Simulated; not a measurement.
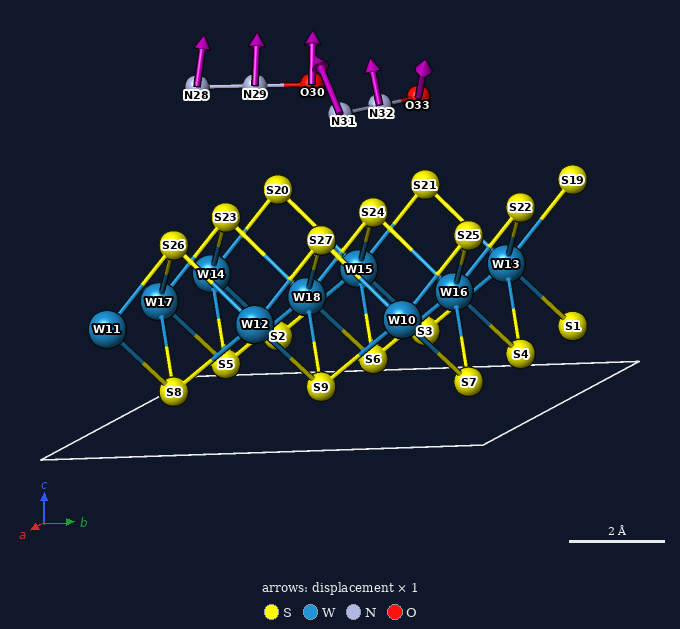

This is a constrained relaxation of a slab of composition W$_{9}$S$_{18}$N$_{4}$O$_{2}$ (cut from the R3m phase). The starting structure is drawn; purple arrows show the displacements, at their true length.

The picture is a ball-and-stick view of the cell of the calculation, outlined in the plane, without the vacuum (origin shifted), seen slightly off an axis.

Case: 2 N2O a cell, flat, over a hollow S-S-S site. The slab is the (0 0 1) face of WS2 with N2O on it. 9 atoms are held fixed.

Theory: DFT PBE+D3(BJ), scalar-relativistic, plane waves, PAW.

Input
```yaml
crystal:
  lattice:
    - [9.4716094029, 0.0, 0.0]
    - [-4.7358047015, 8.2026543577, 0.0]
    - [0.0, 0.0, 21.1452666289]
  atoms:
    - { symbol: S, position: [0.4444444444, 0.2222222222, 0.3783352624] }
    - { symbol: S, position: [0.4444444444, 0.5555555556, 0.3783352624] }
    - { symbol: S, position: [0.4444444444, 0.8888888889, 0.3783352624] }
    - { symbol: S, position: [0.7777777778, 0.2222222222, 0.3783352624] }
    - { symbol: S, position: [0.7777777778, 0.5555555556, 0.3783352624] }
    - { symbol: S, position: [0.7777777778, 0.8888888889, 0.3783352624] }
    - { symbol: S, position: [0.1111111111, 0.2222222222, 0.3783352624] }
    - { symbol: S, position: [0.1111111111, 0.5555555556, 0.3783352624] }
    - { symbol: S, position: [0.1111111111, 0.8888888889, 0.3783352624] }
    - { symbol: W, position: [0.2222222222, 0.1111111111, 0.4529165994] }
    - { symbol: W, position: [0.2222222222, 0.4444444444, 0.4529165994] }
    - { symbol: W, position: [0.2222222222, 0.7777777778, 0.4529165994] }
    - { symbol: W, position: [0.5555555556, 0.1111111111, 0.4529165994] }
    - { symbol: W, position: [0.5555555556, 0.4444444444, 0.4529165994] }
    - { symbol: W, position: [0.5555555556, 0.7777777778, 0.4529165994] }
    - { symbol: W, position: [0.8888888889, 0.1111111111, 0.4529165994] }
    - { symbol: W, position: [0.8888888889, 0.4444444444, 0.4529165994] }
    - { symbol: W, position: [0.8888888889, 0.7777777778, 0.4529165994] }
    - { symbol: S, position: [0.4444444444, 0.2222222222, 0.5274967706] }
    - { symbol: S, position: [0.4444444444, 0.5555555556, 0.5274967706] }
    - { symbol: S, position: [0.4444444444, 0.8888888889, 0.5274967706] }
    - { symbol: S, position: [0.7777777778, 0.2222222222, 0.5274967706] }
    - { symbol: S, position: [0.7777777778, 0.5555555556, 0.5274967706] }
    - { symbol: S, position: [0.7777777778, 0.8888888889, 0.5274967706] }
    - { symbol: S, position: [0.1111111111, 0.2222222222, 0.5274967706] }
    - { symbol: S, position: [0.1111111111, 0.5555555556, 0.5274967706] }
    - { symbol: S, position: [0.1111111111, 0.8888888889, 0.5274967706] }
    - { symbol: "N", position: [0.3333333333, 0.3333333333, 0.6258639388] }
    - { symbol: "N", position: [0.3431023561, 0.4677941161, 0.6258639388] }
    - { symbol: O, position: [0.3526907773, 0.5998565859, 0.6258639388] }
    - { symbol: "N", position: [0.8333333333, 0.8333333333, 0.6334306441] }
    - { symbol: "N", position: [0.7420194255, 0.8906711032, 0.6334306441] }
    - { symbol: O, position: [0.652327042, 0.946981327, 0.6334306441] }
basis:
  ecutwfc: 420
kpoints:
  mp_grid: { grid: [2, 2, 1] }
hamiltonian:
  xc: pbe
  dispersion: d3bj
scf:
  occupations: { method: gaussian, width: 0.05 }
output:
  forces: true
  eigenvalues: true
  write_density: true
  write_potential: true
  elf: true
  volumetric_format: npy
relax:
  adjacent_minimum: "off"
  f_tol: 0.04
  max_steps: 100
  constraints: [{ sites: [0, 1, 2, 3, 4, 5, 6, 7, 8] }]
efield:
  axis: 3
  dipole_correction: true
  ramp_width: 0.04
```

Launched with:
```bash
dft run input.yaml --threads 4 --pin off --max-ram 10240MiB --backend cpu --events-out ev --progress --plain --runs-dir out
```

Describe the change and its energy.

Answer. The largest move is that of N31, 1.63 Å at 51° to the normal (+c side). Largest moves by element: N 1.63 Å, O 1.21 Å, S 0.01 Å. W stays in place. The lattice vectors keep their values. Some distances before and after: S20–O30 2.371 → 3.550 Å, S20–N29 2.267 → 3.420 Å, S24–N31 2.418 → 3.542 Å, S24–N32 2.267 → 3.305 Å. After 20 accepted moves (24 points after the start) the energy has fallen by 3.793 eV per cell of the calculation. Largest force component: 6.4 eV/Å at the start, 0.0039 eV/Å at the end. The line search rejected the trial steps at points 10, 20 of the run, counted from 0. 2 steps only repeated the SCF at the same geometry. The forces were under the threshold at step 8, but the run went on from there. Cost: 19 min on 4 threads of Intel(R) Xeon(R) Processor @ 2.50GHz (Skylake/Cascade Lake), on a shared host, peak memory 5 GiB.
